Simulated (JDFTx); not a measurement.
**K: 7 runs along one coordinate**

System: K (1 atom in the cell).
Method: Kohn-Sham DFT of a periodic cell, RPBE, PseudoDojo-SR-PBE-0.5-standard, no spin polarisation (JDFTx 1.7.0 (patched build)).

The 7 runs differ only in the geometry, by an even scaling of the cell at fixed fractional positions. The structure derives from a Materials Project entry.

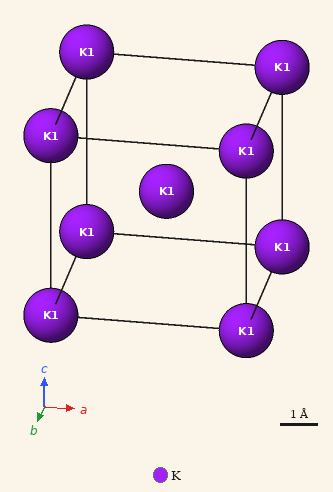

Figure 1. The structure of run 4 (ball-and-stick view of the cell 2 times as large as that of the calculation, set on its symmetry axes, seen at an oblique angle; atoms are numbered from 1 in the order of the input).

### Input of run 4
```
lattice Body-Centered Cubic 10.1952936034
coords-type Lattice
ion K      0.0000000000     0.0000000000     0.0000000000 1

ion-species pseudo/K.upf
elec-cutoff 37
elec-ex-corr gga-x-rpbe gga-c-pbe
kpoint-folding 7 7 7
elec-smearing Fermi 0.0018374661
elec-n-bands 10
electronic-SCF nIterations 100 energyDiffThreshold 1e-09
electronic-minimize nIterations 30 energyDiffThreshold 1e-7
forces-output-coords Cartesian

dump-name run.$VAR
dump End Ecomponents EigStats BandEigs Kpoints Forces Stress ElecDensity Dtot KEdensity
```

Command:
```bash
jdftx -c 1 -i K.in -o K.out
```

Lattice vectors (Å) and fractional positions of run 4:
```
  -2.697559    2.697559    2.697559
   2.697559   -2.697559    2.697559
   2.697559    2.697559   -2.697559
K   0.000000  0.000000  0.000000
```

Run 3 has the same physical settings and fractional positions; its lattice vectors (Å) are:
```
  -2.679454    2.679454    2.679454
   2.679454   -2.679454    2.679454
   2.679454    2.679454   -2.679454
```

### Results, with one run withheld

```tsv
run	volume per atom (Å³)	free energy per atom, from the lowest run given (meV)	pressure (GPa)
1	73.807	6.09	0.31
2	75.378	3.47	0.22
3	76.948	?	?
4	78.519	0.41	0.07
5	80.089	0.00	0.01
6	81.659	0.20	−0.06
7	83.230	0.96	−0.11
```

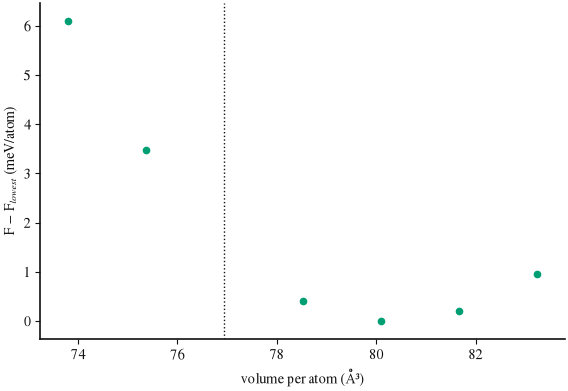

Figure 2. Free energy per atom of the runs given; the dotted line marks run 3.

What should run 3 give?

A cubic polynomial in V^(−2/3) (the Birch–Murnaghan form), fitted to the 6 runs given, misses them by at most 0.03 meV per atom. With x = V^(−2/3) − 0.05447 Å⁻², it reads F = 0.373 + 998.97 x + 6.251e+05 x² − 9.4861e+06 x³ (meV per atom). At run 3 it gives 1.58 meV per atom, and the run itself gives 1.49. The slope of the fit gives a pressure −dF/dV of 0.15 GPa there, and the run prints 0.14 GPa. The fit has its minimum at 80.393 Å³ per atom, where V d²F/dV² gives 3.31 GPa: the bulk modulus at this level, since symmetry fixes the shape and the positions.

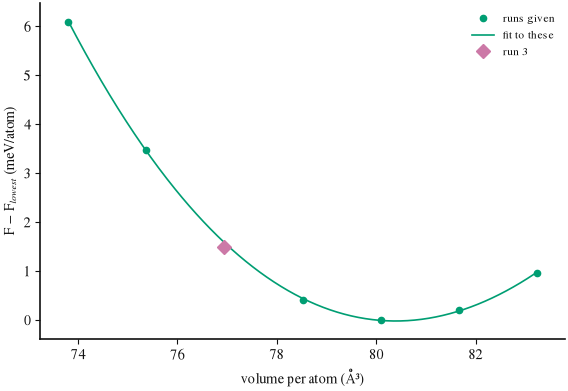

Figure 3. The fit and the withheld run.

### Some lines of the output (run 3)
```
[...]
unit cell volume = 519.272
     Etot =      -28.3997768742209580
        F =      -28.4000385776374635
	HOMO-LUMO gap: +0.007269
	Optical gap  : +0.047978 at state 3 ( [ +0.000000 +0.000000 +0.428571 ] spin 0 )
```

Notes on the run: WARNING: large normalization error in atomic orbital 2s (integral: 0.980832).

Run times: 7 timed runs behind this (RPBE equation of state) needed 22 to 35 s of wall time each (median 32 s), on one thread of AMD EPYC 9R14 (Zen 4). The hosts were shared, so the times are rough.
